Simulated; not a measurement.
Take the following structure.

```xyz
2
Lattice="2.7058 0.0000 0.0000 -1.3529 2.3433 0.0000 0.0000 0.0000 4.2819" Properties=species:S:1:pos:R:3 pbc="T T T"
Ru    0.0000    1.5622    1.0705
Ru    1.3529    0.7811    3.2114
```

Give a crystallographic description of this input.

Answer. The element is ruthenium. It is primitive hexagonal, space group P6_3/mmc (No. 194). In terms of structure types, this is hexagonal close-packed (Mg type). The cell holds two atoms. Ru is coordinated by twelve Ru in an anticuboctahedral arrangement at 2.65 to 2.71 Å. The bonds build a three-dimensional framework.

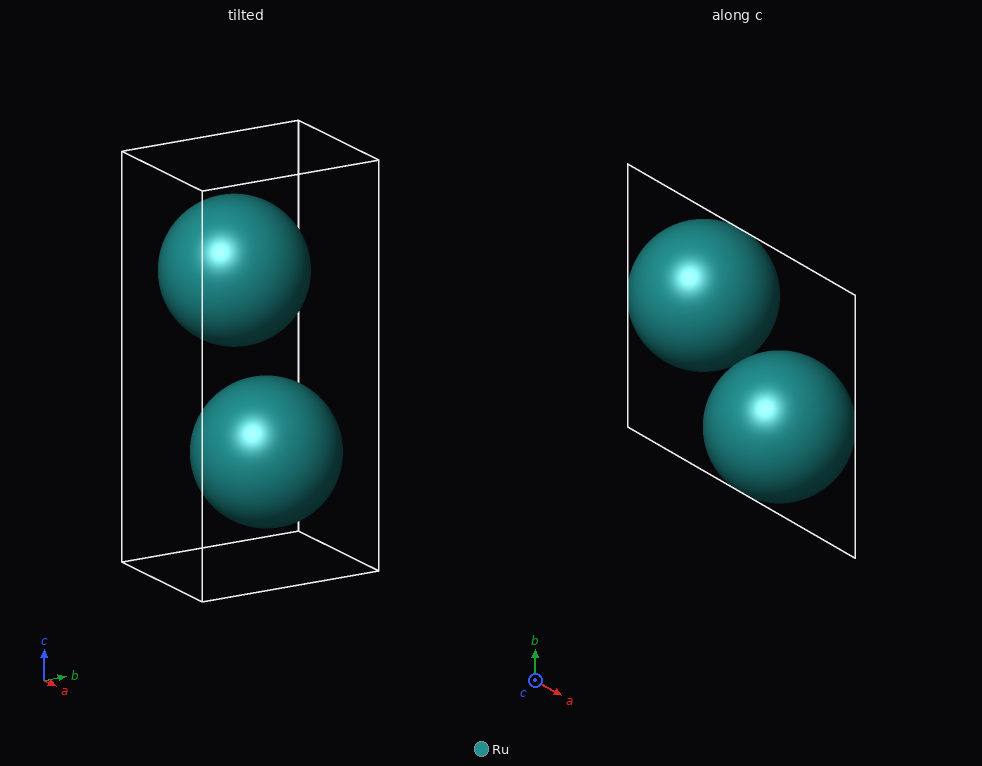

A spheres-only rendering, viewed slightly off an axis and along the c axis. The wireframe shows the conventional unit cell. Colours: ruthenium teal.

Origin of the cell: a structure as deposited in the Crystallography Open Database. Earlier steps of the study may have refined or changed the cell and positions. The program was used for an electronic-structure calculation on it.

At this level of theory the cell isn't at rest (compressed, at 5 GPa), so its distances can differ from those at equilibrium, the more so the softer the solid.

The run behind this (2 atoms in its input) needed 5.3 min (wall time) on one thread (processor not recorded). The program was a development build.
